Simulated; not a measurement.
**Geometry relaxation, with input and output: BaCu2Se2**

BaCu2Se2 (5 atoms in the cell), computed with DFT PBE, scalar-relativistic, plane waves, PAW, no spin polarisation.

The structure derives from an entry of the Crystallography Open Database. It belongs to a series of runs on one base structure; here: the database's cell, atoms relaxed. Figures and captions count atoms from 1; the log counts them from 0 in places.

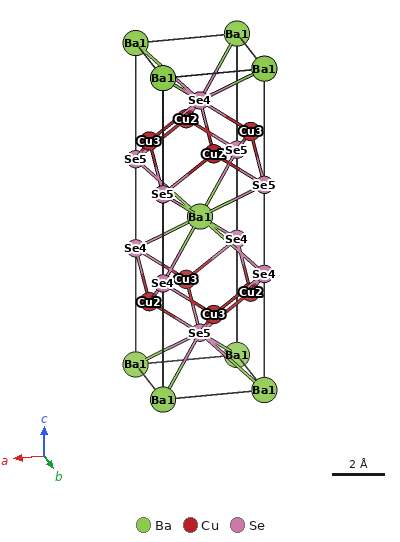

The structure as given in the input (ball-and-stick view of the cell 2 times as large as that of the calculation, set on its symmetry axes, seen at an oblique angle; atoms are numbered from 1 in the order of the input).

### The input
```yaml
crystal:
  lattice:
    - [-2.02, 2.02, 6.59275]
    - [2.02, -2.02, 6.59275]
    - [2.02, 2.02, -6.59275]
  atoms:
    - { symbol: Ba, position: [0.0, 0.0, 0.0] }
    - { symbol: Cu, position: [0.75, 0.25, 0.5] }
    - { symbol: Cu, position: [0.25, 0.75, 0.5] }
    - { symbol: Se, position: [0.3614, 0.3614, 0.0] }
    - { symbol: Se, position: [0.6386, 0.6386, 0.0] }
basis:
  ecutwfc: 420
kpoints:
  mp_grid: { grid: [12, 12, 12] }
hamiltonian:
  xc: pbe
scf:
  occupations: { method: gaussian, width: 0.02 }
output:
  forces: true
  stress: true
  eigenvalues: true
relax:
  adjacent_minimum: "off"
  f_tol: 0.01
  max_steps: 40
```

Run on 1 thread of Arm Neoverse V2, 24 GiB of memory available, shared host.

Run as:
```bash
dft run input.yaml --threads 1 --pin off --max-ram 2560MiB --backend cpu --events-out ev --progress --plain --runs-dir out
```

### Log
```
Warning: output.stress: scf.convergence.dr2_threshold = 1e-7 eV (the SCF's general default) is looser than the 5e-10 eV advised for a printed stress (1e-10 eV for each atom of the cell: 5). What an SCF threshold leaves in a stress goes as its square root, and in the free energy as the threshold itself, and one threshold admits the most on a small cell: of the crystals measured, under no hybrid functional and no lock of the moments, on runs that ended without the residual-converged pass, on stresses that held no estimate of that error, the worst erred by over 100 MPa in a component at 1e-7 eV an atom and by under 5 at 1e-10. Every solve of this run answers to scf.convergence.dr2_threshold, and the tensor of one is reported: a single SCF on the reported geometry and on this run's grids (its basis.xc_grid and basis.ecutrho_ratio typed), with scf.convergence.dr2_threshold at 5e-10 eV or tighter, prints it and tightens no other solve. Else set scf.convergence.dr2_threshold to 5e-10 eV or tighter. The threshold is an SCF's pass mark: one that does not reach it within its budget of iterations ends unconverged, or closes short of it on a stop that the run arms, and scf.convergence.dr2_threshold's page says what that costs each kind of run
basis.fft_grid_basis auto: the FFT boxes are laid along the combinations [[1, 0, 1], [0, 1, 1], [0, 0, 1]] of the cell's own vectors, 4.040, 4.040 and 7.185 Å long. The dense box has 30×30×50 points. Along the cell's own vectors, as sized, it would have 50×50×50, 2.78 times as many. Of the 16 symmetry operations that the crystal satisfies within crystal.symmetry.tolerance (time reversal apart; of a slab, those that keep its plane) the dense box along the cell's own vectors carries 16, and the one as laid loses 12 of those. basis.fft_grid_basis: typed keeps the cell's own vectors: state it where this run's energies or levels are differenced outside the engine with another run's, or held beside a run that keeps those vectors.
Engine: dft, aarch64-unknown-linux-gnu
Pseudopotentials: kind: paw
Pseudopotential: Ba, paw, valence charge 10, recommended cutoff 420 eV (normal), Ba.paw
Pseudopotential: Cu, paw, valence charge 19, recommended cutoff 420 eV (normal), Cu.paw
Pseudopotential: Se, paw, valence charge 16, recommended cutoff 420 eV (normal), Se.paw
Functional definition: PBE
  parameter kappa = 0.804
  parameter beta = 0.06672455060314922
  exchange = pbe_x(kappa = kappa, mu = beta*pi^2/3)
  correlation = pbe_c(beta = beta)
Crystal: 5 atoms, lattice volume = 107.604 Å³
Basis set: ecut = 420 eV, 2099 PW (Γ), FFT grids on a1+a3, a2+a3, a3, exchange–correlation on 60×60×100 points (8 copies of the dense FFT grid, shifted against one another)
Bands: 48, of which v1, the nominal top of the filled ones, is band 40 counted from 1 (39 counted from 0)
Symmetry: 16 space group operations
Space group: I4/mmm (ITA 139), of the structure as read, at distance tolerance 4.8e-5 Å
k-points: 163 of 1728
Non-local potential: Ba, projectors of the file, l = 0: 3, l = 1: 2, l = 2: 2, l = 3: 2
Non-local potential: Cu, projectors of the file, l = 0: 3, l = 1: 2, l = 2: 3, l = 3: 1
Non-local potential: Se, projectors of the file, l = 0: 2, l = 1: 2, l = 2: 3, l = 3: 1
PAW form: soft (Blöchl's): semilocal exchange-correlation on the pseudo side does not see the compensation charge
PAW one-centre angular grid: Ba, 194 points (default); XC on 64 Gauss nodes
PAW one-centre angular grid: Cu, 590 points (default); XC on 64 Gauss nodes
PAW one-centre angular grid: Se, 590 points (default); XC on 64 Gauss nodes
Initial density: superposition of atomic densities (neutral atoms: chi_scale 0, normalization atom), corrected by the library's trained network
Initial wavefunctions: pseudopotential atomic-orbital guess
Functional: x = pbe(κ = 0.804, μ = 0.2195149727645171), c = pbe(β = 0.06672455060314922)
SCF iter   1: F=—  HF=-30142.356896 eV  |F-HF|=—  |Δ(HF+E_count)|=         —  Δρ=1.35e-3  dr2=2.23e-3  ethr=1.77e-3  ⟨swp⟩=7.8  Hψ=36751  notcnv=0  defer=14
preconditioner: auto → Resta (q_TF=auto, 2.597 Å⁻¹)  ε∞=7.7  [insulator: Δε(μ)=0.446 eV  Ē_g=8.993 eV  σ=0.020 eV  W_gap=1.00  n_scr=32 (ndim 8)  ℏωp=23.2 eV  f_vac=0.008  D(μ)=0.00/eV (n_scr^D=0)  ε∞_Penn≈7.7]
SCF iter   2: F=—  HF=-30142.356492 eV  |F-HF|=—  |Δ(HF+E_count)|=   4.05e-4  Δρ=7.33e-4  dr2=6.56e-4  ethr=2.79e-6  ⟨swp⟩=2.9  Hψ=16844  notcnv=0  defer=413
SCF iter   3: F=—  HF=-30142.356759 eV  |F-HF|=—  |Δ(HF+E_count)|=   2.67e-4  Δρ=1.10e-3  dr2=8.35e-4  ethr=8.19e-7  ⟨swp⟩=2.0  Hψ=14485  notcnv=0  defer=413
SCF iter   4: F=—  HF=-30142.356584 eV  |F-HF|=—  |Δ(HF+E_count)|=   1.75e-4  Δρ=2.59e-4  dr2=6.53e-5  ethr=8.19e-7  ⟨swp⟩=2.0  Hψ=13744  notcnv=0  defer=413
SCF iter   5: F=—  HF=-30142.356585 eV  |F-HF|=—  |Δ(HF+E_count)|=   8.61e-7  Δρ=1.04e-4  dr2=1.07e-5  ethr=8.16e-8  ⟨swp⟩=2.0  Hψ=13306  notcnv=0  defer=413
SCF iter   6: F=-30142.356587 eV  HF=-30142.356588 eV  |F-HF|=8.50e-7  |Δ(HF+E_count)|=   3.41e-6  Δρ=3.50e-5  dr2=9.62e-7  ethr=3.12e-9  ⟨swp⟩=9.7  Hψ=41713  notcnv=0
SCF 1 converged in 6 iterations: F = -30142.356587 eV  dr2 = 9.62e-7
  greatest PAW one-centre occupation: 1.000 electrons in one spin orbital (limit 2), on the Cu atom at site 2 (counted from 0), in its partial waves of l = 0
relax step   1: F+E_penalty+E_count = -30142.35658706 eV  Δ(F+E_penalty+E_count) = +0.000e0 eV  max|allowed force component| = 2.857e-1 eV/Å  Δτ_max = 0.0000 Å  (6 SCF iters, dr2 threshold 2.50e-6 eV, accepted)
Initial density: handed on by an earlier stage of this run
Initial wavefunctions: those handed on with the density
iter 1 solved again at ethr=1.02e-5 eV; its pass at ethr=3.10e-3 eV (dr2=8.20e-3 eV) is discarded
SCF iter   1: F=—  HF=-30142.367387 eV  |F-HF|=—  |Δ(HF+E_count)|=         —  Δρ=2.58e-3  dr2=7.85e-3  ethr=1.02e-5  ⟨swp⟩=2.0  Hψ=21602  notcnv=0  defer=458
preconditioner: auto → Resta (q_TF=auto, 2.597 Å⁻¹)  ε∞=7.7  [insulator: Δε(μ)=0.486 eV  Ē_g=8.988 eV  σ=0.020 eV  W_gap=1.00  n_scr=32 (ndim 8)  ℏωp=23.2 eV  f_vac=0.008  D(μ)=0.00/eV (n_scr^D=0)  ε∞_Penn≈7.7]
SCF iter   2: F=—  HF=-30142.365970 eV  |F-HF|=—  |Δ(HF+E_count)|=   1.42e-3  Δρ=1.60e-3  dr2=1.75e-3  ethr=9.81e-6  ⟨swp⟩=2.0  Hψ=10758  notcnv=0  defer=458
SCF iter   3: F=—  HF=-30142.365641 eV  |F-HF|=—  |Δ(HF+E_count)|=   3.29e-4  Δρ=1.31e-3  dr2=1.40e-3  ethr=2.19e-6  ⟨swp⟩=2.0  Hψ=14722  notcnv=0  defer=458
SCF iter   4: F=—  HF=-30142.365358 eV  |F-HF|=—  |Δ(HF+E_count)|=   2.83e-4  Δρ=1.66e-4  dr2=3.00e-5  ethr=1.75e-6  ⟨swp⟩=2.0  Hψ=10691  notcnv=0  defer=458
SCF iter   5: F=-30142.365376 eV  HF=-30142.365378 eV  |F-HF|=1.48e-6  |Δ(HF+E_count)|=   1.99e-5  Δρ=3.42e-5  dr2=1.60e-6  ethr=6.38e-9  ⟨swp⟩=12.7  Hψ=40763  notcnv=0
SCF 2 converged in 5 iterations: F = -30142.365376 eV  dr2 = 1.60e-6
relax step   2: F+E_penalty+E_count = -30142.36537608 eV  Δ(F+E_penalty+E_count) = -8.789e-3 eV  max|allowed force component| = 4.266e-2 eV/Å  Δτ_max = 0.0268 Å  (5 SCF iters, dr2 threshold 5.10e-6 eV, accepted)
SCF iter   1: F=—  HF=-30142.365644 eV  |F-HF|=—  |Δ(HF+E_count)|=         —  Δρ=4.63e-4  dr2=2.58e-4  ethr=3.18e-6  ⟨swp⟩=3.0  Hψ=14468  notcnv=0  defer=454
preconditioner: auto → Resta (q_TF=auto, 2.597 Å⁻¹)  ε∞=7.7  [insulator: Δε(μ)=0.488 eV  Ē_g=8.969 eV  σ=0.020 eV  W_gap=1.00  n_scr=32 (ndim 8)  ℏωp=23.2 eV  f_vac=0.008  D(μ)=0.00/eV (n_scr^D=0)  ε∞_Penn≈7.7]
SCF iter   2: F=—  HF=-30142.365596 eV  |F-HF|=—  |Δ(HF+E_count)|=   4.73e-5  Δρ=2.83e-4  dr2=5.97e-5  ethr=3.22e-7  ⟨swp⟩=2.0  Hψ=11325  notcnv=0  defer=453
SCF iter   3: F=—  HF=-30142.365591 eV  |F-HF|=—  |Δ(HF+E_count)|=   5.25e-6  Δρ=2.50e-4  dr2=5.06e-5  ethr=7.47e-8  ⟨swp⟩=2.0  Hψ=13887  notcnv=0  defer=453
SCF iter   4: F=—  HF=-30142.365581 eV  |F-HF|=—  |Δ(HF+E_count)|=   9.73e-6  Δρ=3.32e-5  dr2=1.51e-6  ethr=6.33e-8  ⟨swp⟩=2.0  Hψ=9929  notcnv=0  defer=453
SCF iter   5: F=-30142.365582 eV  HF=-30142.365582 eV  |F-HF|=1.43e-8  |Δ(HF+E_count)|=   5.68e-7  Δρ=6.63e-6  dr2=8.22e-8  ethr=1.42e-10  ⟨swp⟩=9.2  Hψ=40483  notcnv=0
SCF 3 converged in 5 iterations: F = -30142.365582 eV  dr2 = 8.22e-8
relax step   3: F+E_penalty+E_count = -30142.36558185 eV  Δ(F+E_penalty+E_count) = -2.058e-4 eV  max|allowed force component| = 3.006e-4 eV/Å  Δτ_max = 0.0048 Å  (5 SCF iters, dr2 threshold 1.14e-7 eV, accepted)
iter 1 solved again at ethr=1.03e-10 eV; its pass at ethr=3.10e-3 eV (dr2=8.24e-8 eV) is discarded
SCF iter   1: F=—  HF=-30142.365577 eV  |F-HF|=—  |Δ(HF+E_count)|=         —  Δρ=6.62e-6  dr2=8.24e-8  ethr=1.03e-10  ⟨swp⟩=1.0  Hψ=19560  notcnv=0
preconditioner: auto → Resta (q_TF=auto, 2.597 Å⁻¹)  ε∞=7.7  [insulator: Δε(μ)=0.487 eV  Ē_g=8.967 eV  σ=0.020 eV  W_gap=1.00  n_scr=32 (ndim 8)  ℏωp=23.2 eV  f_vac=0.008  D(μ)=0.00/eV (n_scr^D=0)  ε∞_Penn≈7.7]
SCF iter   2: F=-30142.365582 eV  HF=-30142.365582 eV  |F-HF|=2.18e-9  |Δ(HF+E_count)|=   4.40e-6  Δρ=4.50e-6  dr2=4.28e-8  ethr=1.03e-10  ⟨swp⟩=4.1  Hψ=24699  notcnv=0
SCF 4 converged in 2 iterations: F = -30142.365582 eV  dr2 = 4.28e-8
relax step   4: F+E_penalty+E_count = -30142.36558186 eV  Δ(F+E_penalty+E_count) = -1.163e-8 eV  max|allowed force component| = 3.039e-4 eV/Å  Δτ_max = 0.0000 Å  (2 SCF iters, accepted)
```

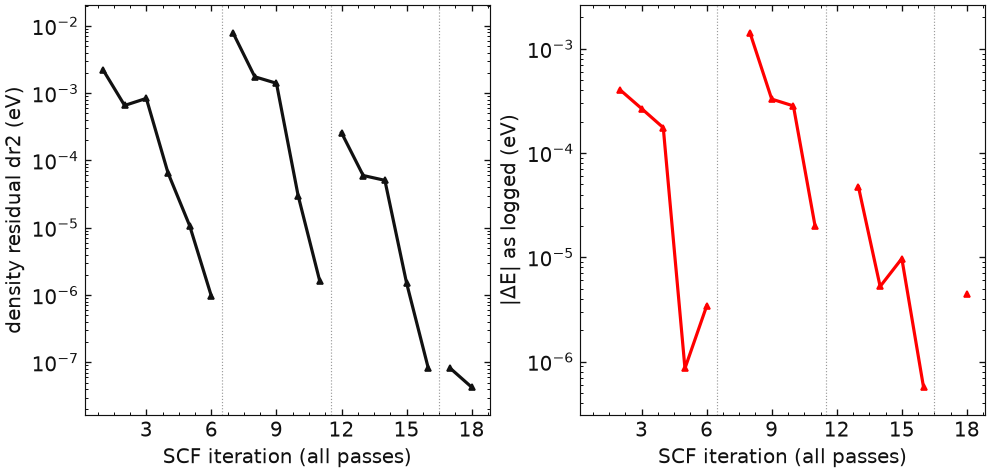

Convergence of the self-consistent field: density residual dr2 and size of the energy change against the SCF iteration. The dotted lines part the SCF passes of the relaxation: geometry steps, rejected trials and re-solves on a re-selected basis. The passes take 6, 5, 5 and 2 iterations.

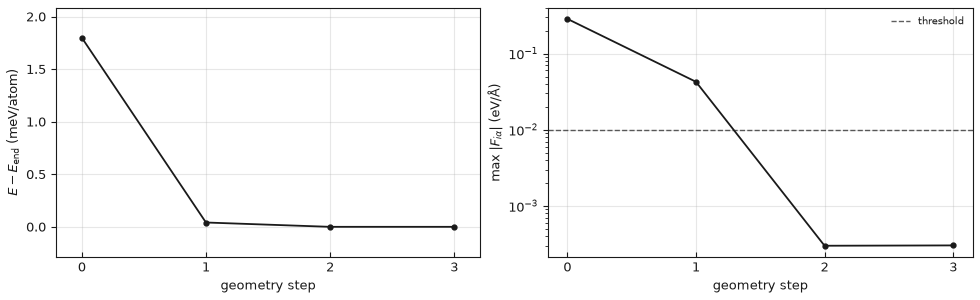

Progress of the relaxation, step by step (the first geometry is step 0 here and step 1 in the log).

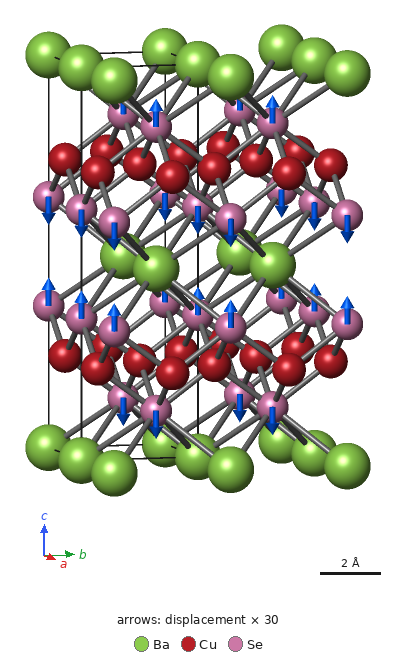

The starting structure with the displacements as blue arrows, magnified 30 times (ball-and-stick view of the cell 2 times as large as that of the calculation, set on its symmetry axes, repeated 2 × 2 × 1, seen slightly off an axis). The largest moves, 0.032 Å, are those of Se4 and Se5. Cu and Ba stay in place. The lattice vectors keep their values. Distances before and after: Cu2–Se4 2.498 → 2.516 Å, Ba1–Se4 3.391 → 3.374 Å. The space group stays I4/mmm (No. 139). The energy falls by 1.8 meV per atom in 3 geometry steps. The largest force component goes from 0.29 to 0.0003 eV/Å. (Atoms are counted from 1 in the order of the input.)

```
SCF converged after 2 iterations
Free energy (F): -30142.365582 eV
Harris-Foulkes:  -30142.365582 eV  (|F-HF|=2.18e-9)
Internal energy: -30142.365582 eV  (E = F + TS)
E sigma→0 (E₀):  -30142.365582 eV
Fermi energy:    11.618616 eV
--- Per-component energies (eV) ---
  E_band       = -1590.540614
  E_kinetic    = 1008.984453
  E_local      = -17799.310837  (includes V_loc(G=0)·N_el)
  E_nonlocal   = -333.898691
  E_hartree    = 8315.860252
  E_xc         = -555.317037
  E_vxc        = -562.928977  (∫ρ·V_xc dr)
  E_paw        = -12392.534729  (= ΣΔE_a)
  E_vpaw       = -535.106393  (= ΣTr[D̂ρ^β])
  E_aug_tail   = -0.000623  (compensation charges beyond the density's cutoff)
  E_ewald      = -8386.148369
  E_smearing   = -0.000000  (= −TS)
  E_closure    = -0.000000  (closes the sum)
  Σ components = -30142.365582   (vs F -30142.365582, Δ=0.00e0)
--- Forces (eV/Å), atoms counted from 1 ---
  atom   1  Ba    -0.00000000     0.00000000    -0.00000000
  atom   2  Cu     0.00000000     0.00000000     0.00000000
  atom   3  Cu     0.00000000    -0.00000000     0.00000000
  atom   4  Se     0.00000000     0.00000000    -0.00030391
  atom   5  Se     0.00000000     0.00000000     0.00030391
  max |Σ_I F_I| component: 1.04e-17 eV/Å
--- Stress (GPa, compression-positive) ---
        0.938606       0.000000       0.000000
        0.000000       0.938606       0.000000
        0.000000       0.000000       0.600102
  P = ⅓ Tr σ = 0.8258 GPa (8.258 kbar)
--- Band table (eV; the first three rows and the last of 163) ---
  k-point 0: bands = ["-100.4206", "-100.4189", "-57.8293", "-57.8268", "-57.8251", "-57.8251", "-57.8114", "-57.8114", "-36.2690", "-36.2690", "-36.2689", "-36.2689", "-36.2676", "-36.2670", "-36.2597", "-36.2596", "-36.2584", "-36.2583", "-16.6478", "-2.6154", "-2.4029", "-1.6519", "-1.6519", "-0.7524", "5.5228", "7.6805", "7.6805", "7.6847", "8.0716", "8.0716", "8.5771", "9.2102", "9.3670", "9.7602", "9.8706", "9.8706", "10.1135", "11.3612", "11.3612", "11.3751", "11.8621", "12.3919", "14.3394", "14.6762", "14.7781", "16.2233", "16.2233", "16.3208"]
  k-point 1: bands = ["-100.4206", "-100.4189", "-57.8292", "-57.8269", "-57.8252", "-57.8241", "-57.8124", "-57.8114", "-36.2690", "-36.2690", "-36.2689", "-36.2689", "-36.2676", "-36.2670", "-36.2597", "-36.2596", "-36.2584", "-36.2583", "-16.6407", "-2.5561", "-2.4887", "-1.6929", "-1.5430", "-0.8157", "5.6418", "7.4998", "7.6858", "7.7011", "7.8325", "8.1037", "8.6150", "9.2199", "9.3715", "9.7221", "9.7684", "9.7715", "10.1717", "10.9771", "11.0237", "11.3485", "12.3966", "12.9592", "14.6946", "14.7105", "14.7467", "16.0162", "16.2418", "16.7666"]
  k-point 2: bands = ["-100.4204", "-100.4191", "-57.8289", "-57.8271", "-57.8254", "-57.8214", "-57.8152", "-57.8112", "-36.2691", "-36.2690", "-36.2690", "-36.2689", "-36.2676", "-36.2670", "-36.2596", "-36.2595", "-36.2584", "-36.2583", "-16.6215", "-2.6198", "-2.3889", "-1.8024", "-1.3502", "-0.9806", "5.8730", "7.1679", "7.2842", "7.7047", "7.7357", "8.1539", "8.7064", "9.2156", "9.3621", "9.5525", "9.6046", "9.6264", "10.2221", "10.6339", "10.6517", "11.2197", "13.3097", "13.4712", "14.8909", "14.8918", "15.2386", "15.9495", "15.9949", "16.2344"]
  k-point 162: bands = ["-100.4207", "-100.4189", "-57.8293", "-57.8268", "-57.8251", "-57.8251", "-57.8114", "-57.8114", "-36.2691", "-36.2691", "-36.2689", "-36.2689", "-36.2677", "-36.2670", "-36.2597", "-36.2596", "-36.2584", "-36.2583", "-16.6476", "-2.9452", "-1.8420", "-1.6521", "-1.6521", "-1.0275", "6.5741", "6.7549", "7.5729", "7.5729", "8.1905", "8.1905", "8.5778", "9.2957", "9.5534", "9.6271", "9.7609", "9.9742", "9.9742", "10.1135", "11.2720", "11.2720", "11.9858", "13.2638", "14.5106", "15.3662", "15.6372", "15.7631", "16.3089", "16.4359"]
--- Relaxed structure (4 steps of the walk, 4 accepted, 0 SCFs on fresh bases) ---
  F+E_penalty+E_count = -30142.36558186 eV   max|allowed force component| = 3.039e-4 eV/Å
  atoms:
    - { symbol: Ba, position: [1.1840666856616181e-19, 1.184066685661618e-19, -2.1452189974610298e-35] }
    - { symbol: Cu, position: [0.7500000000000001, 0.24999999999999994, 0.5000000000000001] }
    - { symbol: Cu, position: [0.24999999999999994, 0.7500000000000001, 0.5000000000000001] }
    - { symbol: Se, position: [0.363802522545223, 0.363802522545223, 8.34251832345956e-36] }
    - { symbol: Se, position: [0.636197477454777, 0.636197477454777, 8.34251832345956e-36] }
```

### Trajectory as extended XYZ (Å, eV, eV/Å), 4 frames, from step=1 to step=4
```
5
Lattice="-2.0200 2.0200 6.5927 2.0200 -2.0200 6.5927 2.0200 2.0200 -6.5927" Properties=species:S:1:pos:R:3:forces:R:3 step=1 energy=-30142.35659
Ba    0.0000    0.0000    0.0000    0.0000   0.0000   0.0000
Cu    0.0000    2.0200    3.2964    0.0000   0.0000   0.0000
Cu    2.0200    0.0000    3.2964    0.0000   0.0000   0.0000
Se    0.0000    0.0000    4.7652    0.0000   0.0000   0.2857
Se    0.0000    0.0000    8.4203    0.0000   0.0000  -0.2857
5
Lattice="-2.0200 2.0200 6.5927 2.0200 -2.0200 6.5927 2.0200 2.0200 -6.5927" Properties=species:S:1:pos:R:3:forces:R:3 step=2 energy=-30142.36538
Ba    0.0000    0.0000    0.0000    0.0000   0.0000   0.0000
Cu    0.0000    2.0200    3.2964    0.0000   0.0000   0.0000
Cu    2.0200    0.0000    3.2964    0.0000   0.0000   0.0000
Se    0.0000    0.0000    4.7921    0.0000   0.0000   0.0427
Se    0.0000    0.0000    8.3934    0.0000   0.0000  -0.0427
5
Lattice="-2.0200 2.0200 6.5927 2.0200 -2.0200 6.5927 2.0200 2.0200 -6.5927" Properties=species:S:1:pos:R:3:forces:R:3 step=3 energy=-30142.36558
Ba    0.0000    0.0000    0.0000    0.0000   0.0000   0.0000
Cu    0.0000    2.0200    3.2964    0.0000   0.0000   0.0000
Cu    2.0200    0.0000    3.2964    0.0000   0.0000   0.0000
Se    0.0000    0.0000    4.7969    0.0000   0.0000  -0.0003
Se    0.0000    0.0000    8.3886    0.0000   0.0000   0.0003
5
Lattice="-2.0200 2.0200 6.5927 2.0200 -2.0200 6.5927 2.0200 2.0200 -6.5927" Properties=species:S:1:pos:R:3:forces:R:3 step=4 energy=-30142.36558
Ba    0.0000    0.0000    0.0000    0.0000   0.0000   0.0000
Cu    0.0000    2.0200    3.2964    0.0000   0.0000   0.0000
Cu    2.0200    0.0000    3.2964    0.0000   0.0000   0.0000
Se    0.0000    0.0000    4.7969    0.0000   0.0000  -0.0003
Se    0.0000    0.0000    8.3886    0.0000   0.0000   0.0003
```

### Key numbers

```csv
quantity,value
outcome,converged
space group (tolerance 0.01 Å),I4/mmm (139)
electrons treated,80
free energy,−30142.3656 eV
Fermi energy,11.619 eV
gap on the k-point mesh,0.49 eV
pressure,0.83 GPa
final volume,107.60 Å³
largest force (length of the vector) at the end,under 0.001 eV/Å
final cell,"a = 7.185 Å, b = 7.185 Å, c = 7.185 Å, α = 147.34°, β = 147.34°, γ = 46.86°"
wall time,2.5 min
peak memory,0.81 GiB
```

### Remarks

Warnings of the run: the SCF threshold is looser than advised for the printed stress.
